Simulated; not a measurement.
A series of calculations on CrSn₁₅S₃₂

**1. Relaxation**

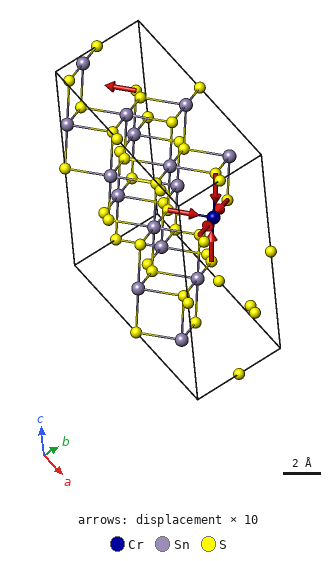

A relaxation of a defect cell of composition CrSn15S32. The starting structure is drawn; red arrows show the displacements, magnified 10 times.

Style: ball-and-stick. Shown: the cell of the calculation (origin shifted), slightly off an axis.

Case: Cr on a Sn site (a), charge +0, atoms relaxed at the host's cell.

These are results of an electronic-structure code, DFT PBE, scalar-relativistic, plane waves, PAW, not measurements. Set-up: plane-wave cutoff 420 eV; k-point mesh 2 × 2 × 2; occupations gaussian; smearing width 0.01 eV; mesh shifted by (0.5, 0.5, 0.5); collinear spin; atoms relaxed in a fixed cell; force threshold 0.025 eV/Å; at most 45 steps.

Question: Atoms of which element are displaced furthest, and by how much?

Answer: Sulfur: up to 0.18 Å, against 0.03 Å for tin.

Question: Describe the change and its energy.

Answer: The largest moves, 0.18 Å, are those of S atoms. Largest moves by element: S 0.18 Å, Sn 0.03 Å. Cr stays in place. The cell stays as it was. Some distances before and after: Cr–S 2.599 → 2.417 Å, S–Sn 2.599 → 2.610 Å, S–Sn 2.599 → 2.589 Å. Among the angles between lasting bonds that change: S–Sn–S 89.1° → 82.1°, S–Sn–S 90.9° → 94.9°, S–Sn–S 90.9° → 94.4°. Over 3 accepted moves (4 points after the start) the energy falls by 0.648 eV per cell of the calculation. Largest force component: 0.75 eV/Å at the start, 0.015 eV/Å at the end. 1 step only repeated the SCF at the same geometry. Cost: 9.2 min on 4 threads of Arm Neoverse V2, with other jobs on the host, peak memory 6.8 GiB.

**2. Relaxation**

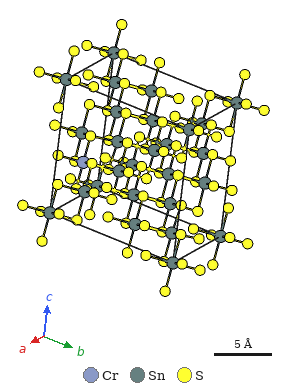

Starting structure of a defect cell of composition CrSn$_{15}$S$_{32}$ (cell charge +1). Style: ball-and-stick. Shown: the cell of the calculation, slightly off an axis.

Case: Cr on a Sn site (a), charge +1, atoms relaxed at the host's cell.

Theory: DFT PBE, scalar-relativistic, plane waves, PAW.

Settings: plane-wave cutoff 420 eV; k-point mesh 2 × 2 × 2; occupations gaussian; smearing width 0.01 eV; mesh shifted by (0.5, 0.5, 0.5); collinear spin; atoms relaxed in a fixed cell; force threshold 0.025 eV/Å; at most 45 steps.

```
Cr Sn S
1.0
    -9.25781   -3.20700   -6.82768
    -1.85156    9.62100    6.82768
     9.25781    3.20700   -6.82768
Cr Sn S
1 15 32
Cartesian
  -3.7031 0.0000 -6.8277
  -5.5521 3.2096 -0.0151
  -7.3902 6.4418 0.0000
  -0.0338 -0.0006 -6.8362
  0.0010 0.0035 -13.6402
  -1.8676 3.1792 -6.8277
  -1.8448 3.2187 0.0000
  -3.7195 6.4435 -0.0085
  1.8506 3.2035 -6.8428
  -7.3725 0.0006 -6.8191
  0.0000 6.4140 -6.8277
  0.0000 6.4140 0.0000
  5.5547 3.2070 -6.8277
  -5.5384 3.1775 -6.8191
  1.8448 9.6093 0.0000
  -3.7057 6.4114 -6.8126
  -3.6998 1.9821 -5.4436
  -5.5512 5.3461 1.4693
  -5.4180 -0.9939 -5.4436
  0.0008 2.1345 -5.3584
  -9.2437 -1.0582 -5.3464
  -1.8547 5.3301 -5.3497
  -1.8612 5.3637 1.4730
  -3.8341 8.6276 1.3761
  1.8554 5.3428 -5.3607
  -7.4070 2.1384 -5.3452
  0.0114 8.5622 -5.3497
  -0.0211 8.5510 1.4730
  5.5555 5.3509 -5.3569
  -5.5570 5.3274 -5.3464
  3.6984 2.1343 -5.3569
  -3.7067 8.5541 -5.3411
  -1.8468 1.0727 -1.4708
  5.5512 7.4819 -1.4693
  3.7023 10.6841 -1.4708
  1.8508 1.0725 -1.4693
  1.8374 1.0582 -8.3089
  0.0211 4.2770 -1.4730
  -0.0114 4.2658 -8.3057
  7.4024 10.6922 -1.4670
  3.8341 4.2004 -1.3761
  3.7067 4.2739 -8.3143
  1.8612 7.4643 -1.4730
  -7.4031 4.2909 -1.4780
  -1.9883 0.9939 -8.2118
  -3.7008 4.2936 -1.4813
  -5.5580 7.6389 -1.3841
  -1.8508 7.4826 -1.4825
```

Where does the relaxation end?

Answer. Over 4 geometry steps the energy falls by 66.1 meV per cell of the calculation. Largest force component: 0.25 eV/Å at the start, 0.018 eV/Å at the end. The largest moves, 0.055 Å, are those of Sn3, Sn4, Sn6, Sn8, Sn10 and Sn14. Sn8 goes along [−2 −3 −1]. Largest moves by element: Sn 0.055 Å, S 0.050 Å. Cr stays in place. The lattice vectors keep their values. Near-neighbour distances that change, for instance: Cr1–S17 2.417 → 2.392 Å, Sn10–S21 2.606 → 2.583 Å, Sn10–S19 2.589 → 2.605 Å, Sn15–S28 2.602 → 2.609 Å. Among the angles between lasting bonds that change: S24–Sn8–S47 82.1° → 79.4°, S24–Sn8–S46 177.1° → 174.6°, Cr1–S47–Sn3 94.2° → 96.3°.

The end point in the same view:

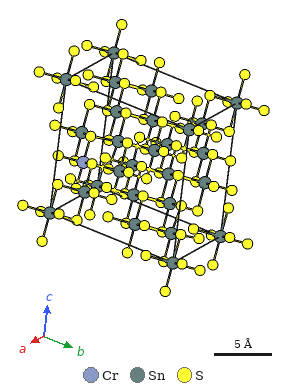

Limits of the set-up: the cell is charged, on a uniform background, and energies carry no finite-size correction.

**3. Defect**

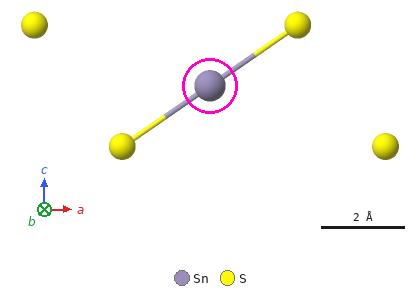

Perfect SnS2. Style: ball-and-stick. Shown: the atoms within 4.6 Å of one point, in a slice 3.4 Å thick across the line of sight, along the b axis.

All numbers below come from DFT PBE, scalar-relativistic, plane waves, PAW. Settings: plane-wave cutoff 420 eV; k-point mesh 2 × 2 × 2; occupations gaussian; smearing width 0.01 eV; mesh shifted by (0.5, 0.5, 0.5); collinear spin. The cell is small and the k-mesh coarse, so the numbers are rough. The axes drawn are those of the host's conventional cell.

A tin atom is replaced by chromium at the ringed place, in charge state 0. The supercell has 48 sites, and the atoms are relaxed at the host's cell.

**How do the neighbours respond?**

In the host the Sn atom has 6 S at 2.60 Å; the Cr atom ends with 6 S at 2.42 Å. Of the host's atoms, a sulfur atom moves furthest from its site, by 0.18 Å. The cell's net moment is 2.00 μB. Relaxing the atoms from the host's sites lowers the energy by 0.65 eV. At a tolerance of 0.02 Å the relaxed supercell has space group C2/m.

The relaxed defect, seen from the same direction:

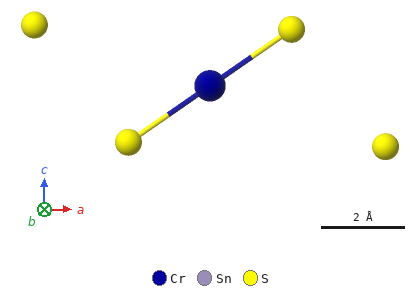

Limits of the set-up: layers or molecules are held without a dispersion correction, so any spacing between them is unreliable.
